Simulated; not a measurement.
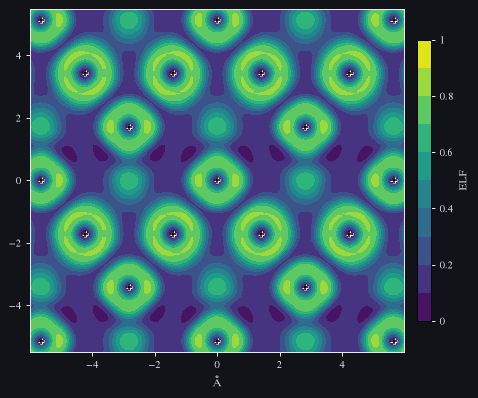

The electron localisation function on a plane through atoms (crosses mark nuclei in the plane).

Level of theory: DFT, PBEsol, PAW with the program's default frozen-core files, scalar-relativistic.

Candidates:
A. Ge, a = 3.92 Å, b = 3.92 Å, c = 6.46 Å, α = 90.00°, β = 90.00°, γ = 120.00°. Space group P6₃/mmc; a cell that goes back to a database of computed crystals (as listed there, or changed since), not necessarily the ambient phase; computed pressure about 5 GPa in this cell.
B. NbN, a = 2.97 Å, b = 2.97 Å, c = 5.65 Å, α = 90.00°, β = 90.00°, γ = 120.00°. Space group P6₃/mmc; changed on purpose from its base cell (zz strain of +2 %, PAW files); computed pressure about −10 GPa in this cell.
C. HgTe, a = 4.17 Å, b = 4.17 Å, c = 9.92 Å, α = 90.00°, β = 90.00°, γ = 120.00°. Space group R-3m; changed on purpose from its base cell (equal xy, yz and zx shear strains of -2 %, PAW files); computed pressure about 6 GPa in this cell.

Which candidate gave the map?

Candidate B: NbN on the (110) plane of the conventional cell, which holds Nb and N. Nb–N (2.22 Å): the ELF peaks at about 0.80 in the valence shell of N, 0.7 Å from its nucleus, and is about 0.20 at the midpoint: no shared electron pair shows on this line.

Timing: 3 timed runs behind this (inputs of 2 to 4 atoms) took 7.8 to 16 s of wall time each, on one thread of Arm Neoverse V1 or Arm Neoverse V2. Launch command of the longest: `dft run input.yaml --threads 1 --pin off --max-ram 3072MiB --backend cpu --events-out ev --progress --plain --runs-dir out`. The hosts were shared, and the program was a development build.
